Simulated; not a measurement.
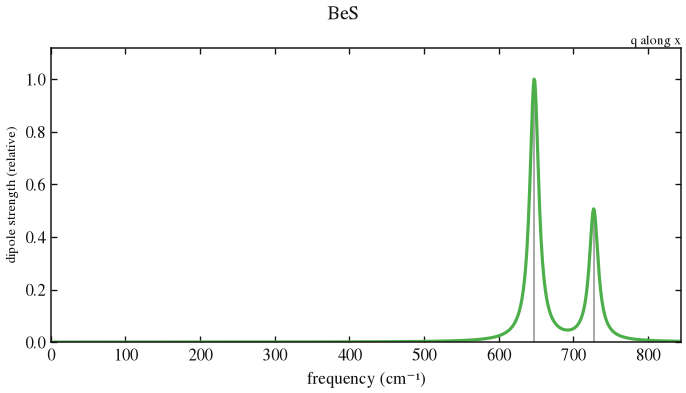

Plotted: polar optical modes, transverse and longitudinal, approaching the zone centre along x for BeS, space group F-43m (No. 216). Lines are broadened by Lorentzians of 14 cm⁻¹ full width; the spectrum is scaled to its strongest line.

The given structure:
```yaml
crystal:
  lattice:
    - [0.00000, 2.35363, 2.35363]
    - [2.35363, 0.00000, 2.35363]
    - [2.35363, 2.35363, 0.00000]
  atoms:
    - { symbol: Be, position: [0.00000, 0.00000, 0.00000] }
    - { symbol: S, position: [0.75000, 0.75000, 0.75000] }
```

Method: optical phonons of an insulator on the approach to the zone centre along x, y and z with the field of polar modes, imaginary frequencies are negative; plane waves with PAW datasets. Level: PBE, no spin polarisation.

wave cutoff 420 eV; k mesh 8×8×8; occupations fixed; pressure 12 GPa.

Which of the stronger lines are transverse and which longitudinal?

The transverse (TO, twofold) lines lie at 647.7 and the longitudinal (LO) ones at 727.4 cm⁻¹, the same along x, y and z by the cubic symmetry.

The computed values:

```tsv
at	frequency (cm⁻¹)	degeneracy	dipole strength ((D/Å)²/amu)
x	647.7	2	14.6
x	727.4	1	7.3
```

Cost: the PBE phonon run behind this took 9.5 s on one thread of Intel Xeon 6975P-C (Granite Rapids). Command: `dft run input.yaml --threads 1 --pin off --max-ram 1228MiB --backend cpu --events-out ev --progress --plain --runs-dir out`. The host was shared, and the program was a development build.
